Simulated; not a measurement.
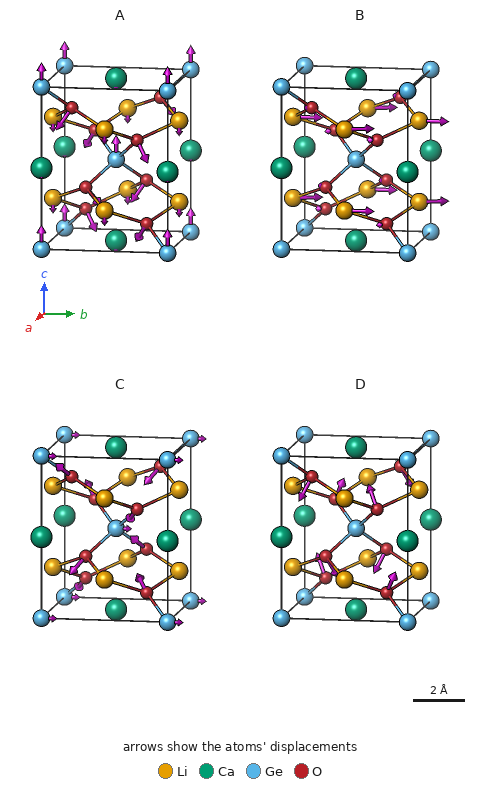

Four optical modes of crystalline Li₂CaGeO₄ at the zone centre, in no order (one member of each degenerate set). The purple arrows give the relative displacements of the atoms. The picture is a ball-and-stick view of the conventional cell (2 times the calculation's cell), seen slightly off an axis. Lengths and directions refer to the drawn axes. Only the shorter bonds are drawn.

Level of theory: DFT PBEsol, scalar-relativistic, plane waves, PAW. Set-up: plane-wave cutoff 420 eV; k-point mesh 6 × 6 × 6; occupations gaussian; smearing width 0.05 eV; no spin polarisation.

Frequencies are those without the non-analytic (LO–TO) term.

> Order them from the lowest to the highest frequency (imaginary ones first).

D (301 cm⁻¹), A (356 cm⁻¹), B (498 cm⁻¹), C (696 cm⁻¹). D, A₁: The Li and Ca and Ge atoms stay at rest; atoms of one kind move against one another, with no net shift of their sublattice. A, B₂: The kinetic energy is shared as O 58 %, Ge 40 %, Li 2 %. B, E: The Ge atoms hardly move; the kinetic energy is shared as Li 77 %, O 22 %, Ca 1 %. C, E: The Li and Ca atoms hardly move; it stretches the shortest Ge–O bonds (1.77 Å); the kinetic energy is shared as O 85 %, Ge 15 %.

Time and hardware: the PBEsol phonon run behind this took 1.9 min of wall time on 2 threads of Arm Neoverse V2, with a peak memory of 0.55 GiB. Command: `dft run input.yaml --threads 2 --pin off --max-ram 5120MiB --backend cpu --events-out ev --progress --plain --runs-dir out`. The host was shared, and the program was a development build.
